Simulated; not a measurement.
## A point defect in CdTe: an electron-density study

Supercell: a = 13.60 Å, b = 13.60 Å, c = 13.60 Å, α = 60.00°, β = 60.00°, γ = 60.00°.

Method: DFT PBE, scalar-relativistic, plane waves, PAW.

Core electrons are frozen (PAW), so the maps are meaningful between the atoms, not at the nuclei.

Part 1: The defect

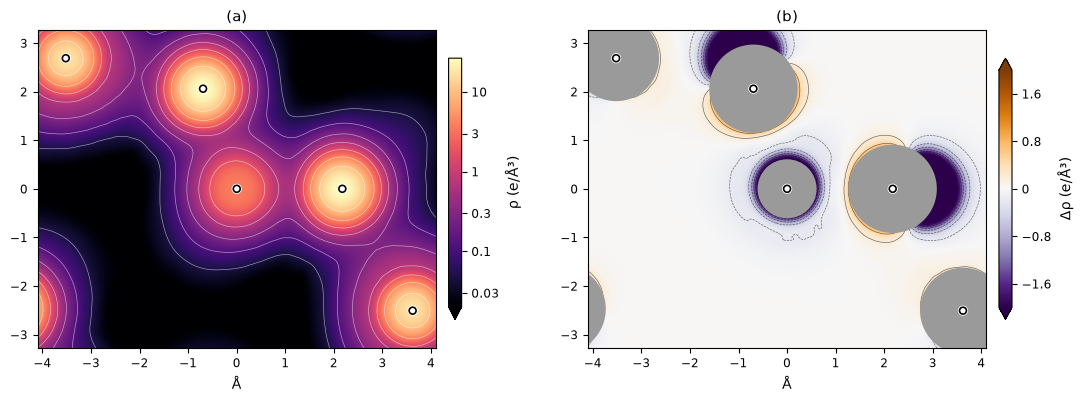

A point defect in CdTe, in a 54-site supercell (relaxed): (a) valence pseudo-density and (b) its difference from the perfect crystal, on a plane through the defect site (centre) and two of its neighbours; periodic copies of the defect may show near the edges. Circles mark nuclei; grey discs cover the cores in (b).

Host space group F-43m; k mesh 1×1×1 (Γ alone, too coarse to place levels well against the band edges), Gaussian smearing of 0.05 eV; spin-polarised. The defect started at one place with small seeded moments; other sites and spin states weren't tried.

Question: Which defect is it: a cadmium vacancy, N on a tellurium site or a tellurium vacancy?

Answer: N on a tellurium site: the site holds an atom whose density differs from that of its host twins. Counted by group (filled d shells left out), the cell holds 1 valence electron fewer than the perfect one, and no moment. The electron count is odd, yet no moment remains: both spins share partly filled bands (by smearing, or filled at some k-points only), which isn't shown to be the ground state.

Part 2: States near the Fermi level

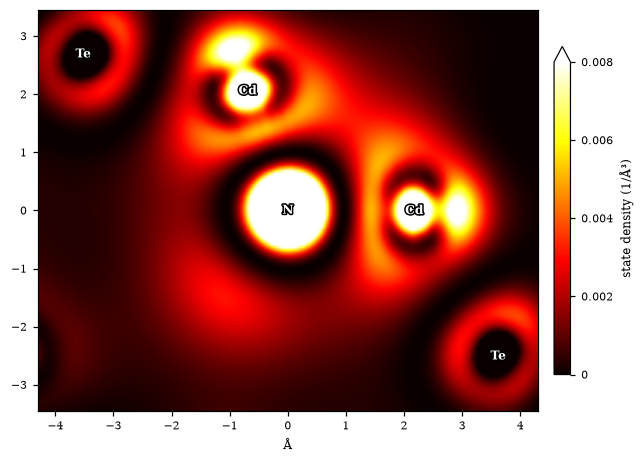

N on a tellurium site in CdTe (54-site supercell, relaxed). Density of the Kohn–Sham states between +0.47 and +0.53 eV from the Fermi level, scaled to one electron: a map on a plane through the defect site (centre) and two of its neighbours; periodic copies of the defect may show near the edges.

Question: Describe this state.

Answer: The summed density of these states is partly localised: about 25 % of it stands above the even share that like atoms far from the site hold, and about 25 % lies on the five atoms within 2.2 Å of the site, out of 54.
- Shares are sums over atomic cells sized by the Bader volumes.
- Projected on a minimal set of atomic orbitals, a measure other than the cells, its character is Cd 5s (70 %) and Te 5s (25 %).
- The window holds 2 spin-orbitals, empty.
- The perfect supercell's gap on this k mesh is 0.8 eV (semilocal functionals narrow gaps, and a coarse mesh can miss the band edges).

Part 3: Changing the charge

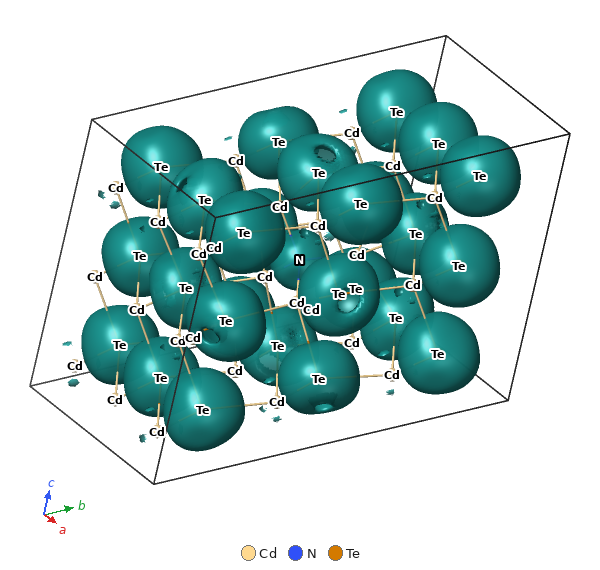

N on a tellurium site in CdTe (54-site supercell, charge −1 at the neutral defect's positions). Change of density from the neutral defect, for each electron added, positive where density is gained: teal surfaces at +0.001, none at −0.001 1/Å³, in the supercell (defect at the centre) seen slightly off an axis (the regions close to the nuclei are left out). Cores are masked to 0.9 Å (Cd), 0.6 Å (N) and 0.9 Å (Te).

Host space group F-43m; k mesh 1×1×1 (Γ alone, too coarse to place levels well against the band edges), Gaussian smearing of 0.05 eV; spin-polarised; the charge is compensated by a uniform background, with no correction for the cell's size. The defect started at one place with small seeded moments; other sites and spin states weren't tried.

Question: Does the defect hold the charge?

Answer: The map is the change of the whole density, so it holds the host's screening as well as the carrier: under 10 % of it stands above the even share that like atoms far from the site hold, and under 10 % lies on the five atoms within 2.2 Å of the site, out of 54.
Shares are sums over atomic cells sized by the Bader volumes.
Neither charge state keeps a moment in this calculation; in the one with an odd electron count both spins share partly filled bands, which isn't shown to be the ground state.
The neutral cell has no gap at its Fermi level: its highest electrons sit in a partly filled band, so moments needn't be whole; PBE's narrow gaps, its spreading of carriers and the small cell can add to this.

Run times: 110 s (neutral defect), 14 s (perfect supercell), 68 s (state densities) and 110 s (charged defect), on 8 threads of Arm Neoverse V2, with other jobs on the host.
